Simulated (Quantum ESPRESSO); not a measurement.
System: Be (space group P6_3/mmc).

Computed with Quantum ESPRESSO 7.5: plane-wave DFT, no spin polarisation; energies at scaled volumes of the given cell, shape and fractions fixed, counted from the fit's minimum, third-order Birch-Murnaghan fit. All runs: no spin polarisation.

```json
{"setting": "occupations", "value": "Fermi–Dirac"}
{"setting": "smearing width", "value": "0.05 eV"}
```

Settings that differ: r2SCAN: density cutoff 3810 eV, wave cutoff 952 eV, k mesh 10×10×6, potentials SG15-PBE-1.2; PBEsol: density cutoff 4900 eV, wave cutoff 612 eV, k mesh 13×13×8, potentials GBRV-1.5-PBEsol.

What does the calculation give for the pressure against volume, with one curve for each functional? The cases: r2SCAN; PBEsol.

The fitted equilibrium volumes, smallest first, are PBEsol 7.877, r2SCAN 7.960 Å³/atom. The fitted bulk moduli, smallest first, are PBEsol 124.0, r2SCAN 126.6 GPa. For r2SCAN, the pressure falls from 5.77 GPa at volume 7.6192 Å³/atom to −8.63 GPa at 8.5918 Å³/atom, and changes sign near 7.95 Å³/atom. For PBEsol, the pressure falls from 4.27 GPa at volume 7.6192 Å³/atom to −9.41 GPa at 8.5918 Å³/atom, and changes sign near 7.87 Å³/atom.

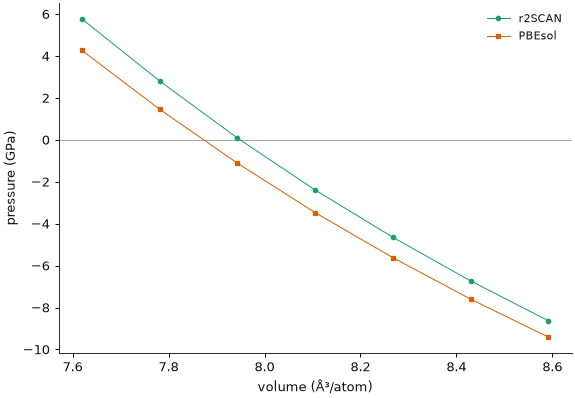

Caveats: coarse mesh (r2SCAN); potentials made for another functional (r2SCAN); the atomic fractions, and in a volume scan the shape, are frozen while scaling, which makes layered, chain and framework solids too stiff.

Wall times with 2 atoms in the input: PBEsol single point (7 runs), 2.9 to 3.1 s each; PBEsol equation of state, 21 s; r2SCAN single point (7 runs), 68 to 69 s each; r2SCAN equation of state, 8 min. They ran on 2 MPI ranks of Arm Neoverse V1. Launch command: `OMP_NUM_THREADS=1 mpirun -n 2 pw.x -nk 2 -in pw.in > pw.out`. Each time covers all that its run computed. The hosts were shared, so the times are rough.
